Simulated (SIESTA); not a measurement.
**Energy of PbO along an even scaling of the cell**

System: PbO (Pbcm, 8 atoms in the cell).
Method: Kohn-Sham DFT of a periodic cell, PBE, PseudoDojo 0.4 standard, converted to PSML, no spin polarisation (SIESTA 5.4.2).

The 7 runs differ only in the geometry, by an even scaling of the cell at fixed fractional positions. The structure derives from an entry of the Crystallography Open Database.

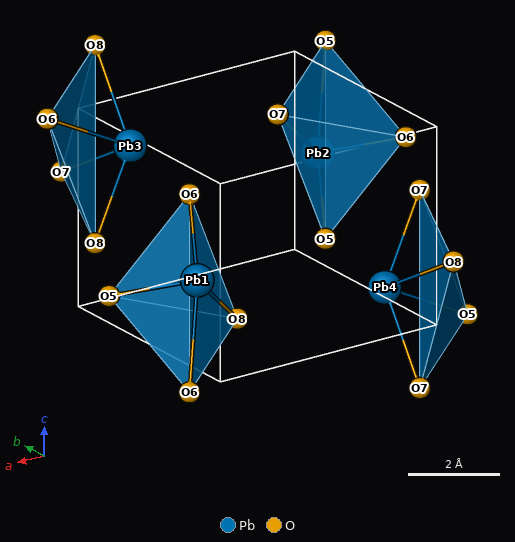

Figure 1. The structure of run 4 (polyhedral view of the cell of the calculation, seen at an oblique angle; polyhedra are completed across the faces of the cell; atoms are numbered from 1 in the order of the input). An atom can appear more than once, as a periodic image.

**Input of run 4**
```
SystemName                      PbO
SystemLabel                     PbO
NumberOfSpecies                 2
NumberOfAtoms                   8
%block ChemicalSpeciesLabel
  1  82 Pb
  2   8 O
%endblock ChemicalSpeciesLabel

LatticeConstant                 1.0 Ang
%block LatticeVectors
     5.8760000000     0.0000000000     0.0000000000
     0.0000000000     5.4760000000     0.0000000000
     0.0000000000     0.0000000000     4.7430000000
%endblock LatticeVectors
AtomicCoordinatesFormat         Fractional
%block AtomicCoordinatesAndAtomicSpecies
     0.7690000000     0.5140000000     0.2500000000  1  Pb
     0.2310000000     0.4860000000     0.7500000000  1  Pb
     0.7690000000     0.9860000000     0.7500000000  1  Pb
     0.2310000000     0.0140000000     0.2500000000  1  Pb
     0.1320000000     0.5820000000     0.2500000000  2  O
     0.8680000000     0.4180000000     0.7500000000  2  O
     0.1320000000     0.9180000000     0.7500000000  2  O
     0.8680000000     0.0820000000     0.2500000000  2  O
%endblock AtomicCoordinatesAndAtomicSpecies

%block kgrid.MonkhorstPack
    5   0   0  0.0
    0   5   0  0.0
    0   0   6  0.0
%endblock kgrid.MonkhorstPack
XC.Functional                   GGA
XC.Authors                      PBE
PAO.BasisSize                   DZP
PAO.EnergyShift                 0.003 Ry
Mesh.Cutoff                     800 Ry
OccupationFunction              FD
ElectronicTemperature           0.05 eV
MaxSCFIterations                120
SCF.MustConverge                false
SCF.Mixer.Method                Pulay
SCF.Mixer.Weight                0.25
SCF.Mixer.History               8
SCF.DM.Tolerance                5.0e-05
SCF.H.Tolerance                 1.0e-03 eV
WriteForces                     true
Charge.Mulliken                 end
Charge.Hirshfeld                end
Charge.Voronoi                  end
SaveRho                         true
SaveElectrostaticPotential      true
%block PAO.Basis
  Pb 4
  n=6 0 2
    6.167 0.000
  n=6 1 2
    8.915 0.000
  n=5 2 2
    4.155 0.000
  n=6 2 1
    8.915
%endblock PAO.Basis
```

Command:
```bash
siesta PbO.fdf > PbO.out 2>&1
```

Run 5 has the same physical settings and fractional positions; its lattice vectors (Å) are:
```
   5.914915    0.000000    0.000000
   0.000000    5.512266    0.000000
   0.000000    0.000000    4.774412
```

**Results, with one run withheld**

| run | volume per atom (Å³) | free energy per atom, from the lowest run given (meV) | pressure (GPa) | gap on the mesh (eV) |
| --- | --- | --- | --- | --- |
| 1 | 17.932 | 72.24 | 11.83 | 1.94 |
| 2 | 18.314 | 47.28 | 9.21 | 1.94 |
| 3 | 18.695 | 28.19 | 6.87 | 1.93 |
| 4 | 19.077 | 14.37 | 4.77 | 1.91 |
| 5 | 19.458 | ? | ? | ? |
| 6 | 19.840 | 0.77 | 1.09 | 1.86 |
| 7 | 20.222 | 0.00 | −0.40 | 1.83 |

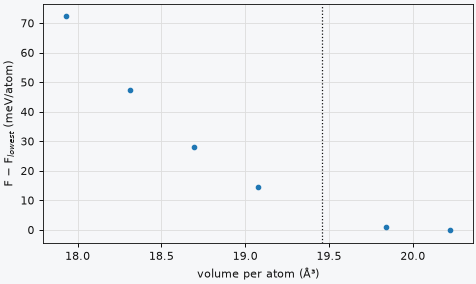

Figure 2. Free energy per atom of the runs given; the dotted line marks run 5.

What should run 5 give?

A cubic polynomial in V^(−2/3) (the Birch–Murnaghan form), fitted to the 6 runs given, misses them by at most 0.02 meV per atom. With x = V^(−2/3) − 0.14052 Å⁻², it reads F = 17.284 + 6631.1 x + 6.3321e+05 x² + 5.6277e+05 x³ (meV per atom). At run 5 it gives 5.41 meV per atom, and the run itself gives 5.38. The slope of the fit gives a pressure −dF/dV of 2.84 GPa there, and the run prints 2.83 GPa. The fit has its minimum at 20.105 Å³ per atom, where V d²F/dV² gives 80.9 GPa. Cell shape and fractional positions are held, so this is the stiffness under even scaling; the relaxed bulk modulus wasn't computed and can be far lower in a crystal of layers, chains or molecules like this one. The gap on the mesh goes, without turning, from 1.94 eV in run 1 to 1.83 eV in run 7; run 5 has 1.88 eV. These are gaps of this functional on this mesh, which can miss the band edges; they aren't the measured gap.

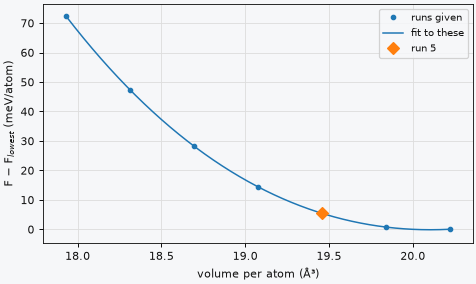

Figure 3. The fit and the withheld run.

**Some lines of the output (run 5)**
```
[...]
outcell: Cell volume (Ang**3)        :    155.6677
stepf: Fermi-Dirac step function
siesta: Etot    =     -9439.383056
siesta: FreeEng =     -9439.383056
        iscf     Eharris(eV)        E_KS(eV)     FreeEng(eV)     dDmax    Ef(eV) dHmax(eV)
siesta: E_KS(eV) =            -9458.2080
siesta: E_KS - E_eggbox =     -9458.2080
siesta: Etot    =     -9458.207967
siesta: FreeEng =     -9458.207967
siesta:         Fermi =      -5.013425
siesta: Cell volume =        155.667705 Ang**3
    Orbital volume contribution        =           7.464782 eV
```

Notes: Points of doubt noted for this run: mulliken charges of long orbitals. Spin–orbit coupling is left out, which matters for Pb. With a small basis of atomic orbitals these values can differ much from converged plane-wave results.

Run times: 7 timed runs behind this (PBE single point; inputs of 8 atoms) took 3.4 to 3.7 min of wall time each (median 3.5 min), on one thread of Arm Neoverse V2. The hosts were shared with other jobs.
